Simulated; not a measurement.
The coordinates of a crystal:

```
CELL_PARAMETERS angstrom
4.08810 0.00001 0.00000
-0.00001 4.08810 0.00000
0.00000 0.00000 30.63443
ATOMIC_POSITIONS crystal
Sn 0.99985 0.99985 0.46452
O 0.99985 0.49985 0.50000
O 0.49985 0.99985 0.50000
Sn 0.49985 0.49985 0.53548
```

Q: Summarise the structure in words.

A: It has the composition SnO. With Z = 2, the cell contains 2 Sn, 2 O. The coordination shell of Sn holds four O at 2.32 Å. O is coordinated by four Sn in a distorted tetrahedral arrangement at 2.32 Å. The bonds build SnO layers parallel to (001).

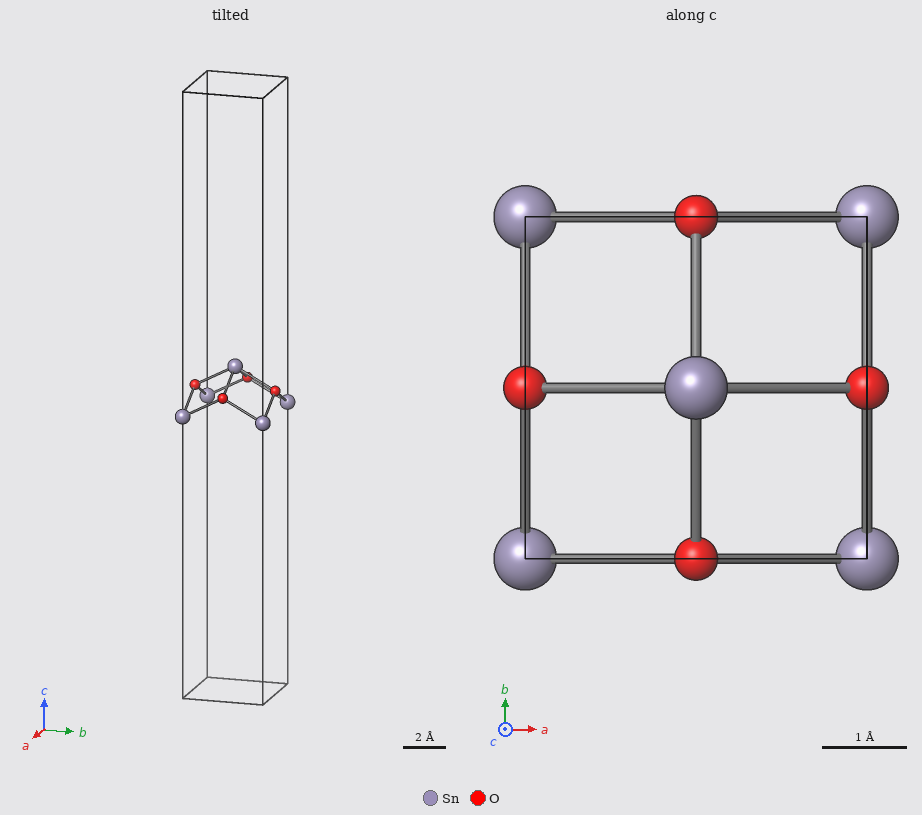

Drawn in the ball-and-stick manner and seen slightly off an axis and along the c axis. The simulation cell is drawn as a box. Colours: tin purple, oxygen red.

It goes back to a structure as deposited in the Crystallography Open Database, from which a slab or single sheet was cut. The cell was then strained or its atoms displaced on purpose. The atoms were relaxed in a fixed cell with DFT PBE+D3(BJ), scalar-relativistic, plane waves, PAW.

The PBE+D3(BJ) relaxation behind this (4 atoms in its input) took 15 s (wall time) on 2 threads of Intel Xeon 6975P-C (Granite Rapids), with a peak memory of 0.75 GiB. The host was shared, so the time is rough. The program was a development build.
